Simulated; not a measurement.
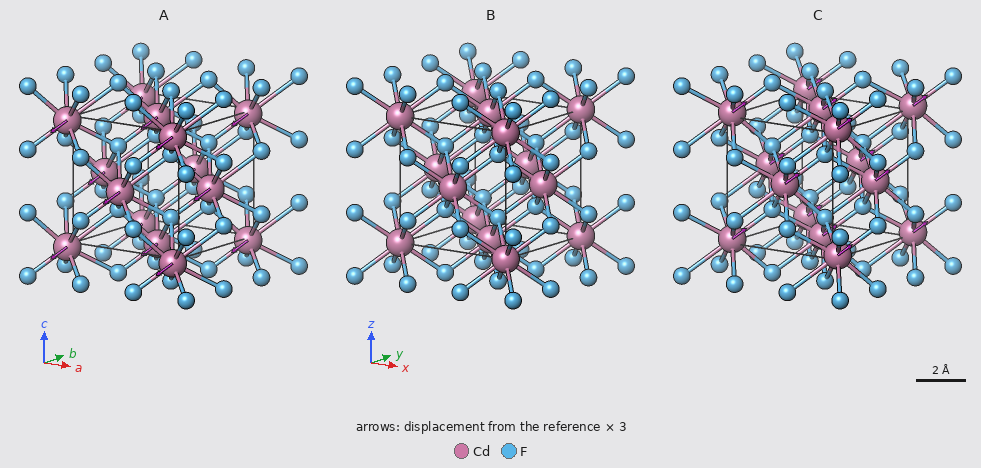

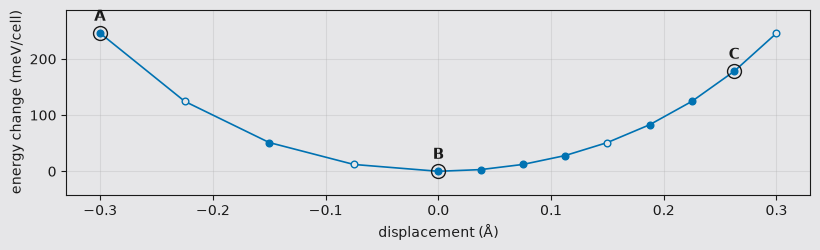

Energy scan for crystalline CdF2 (Fm-3m), in which the whole Cd sublattice is shifted rigidly, along Cartesian [1 1 1], all else fixed. The lettered frames are marked on the plot. Hollow markers are points alike by symmetry, not computed again. The picture is a ball-and-stick view of the conventional cell (4 times the calculation's cell), seen from a free direction. Purple arrows: displacements from the reference. Lengths and directions refer to the drawn axes.

Computed with an electronic-structure code, DFT LDA, scalar-relativistic, plane waves, PAW. Set-up: plane-wave cutoff 420 eV; k-point mesh 8 × 8 × 8; occupations gaussian; smearing width 0.05 eV; no spin polarisation. Energies (free energies at the smearing named) are counted from the cell as listed in its source, which wasn't relaxed.

Read off the main features of the energy profile.

The lowest computed point lies at the displacement 0.00 Å (0.0 meV/cell). At the ends of the scan the energy is 245.8 meV/cell (−0.30 Å) and 245.8 meV/cell (0.30 Å). A fit over the points gives a curvature at zero of about 4.3 eV/Å² per cell. The well is symmetric. At the highest point the shortest interatomic distance is 2.03 Å, against 2.33 Å in the reference. The distortion takes the space group from Fm-3m to R3m.

Run times: 9 of the runs behind this (LDA single point; inputs of 3 atoms) took 2.1 to 8.9 s of wall time each (median 7.9 s), on one thread (processor not recorded). The program was a development build.
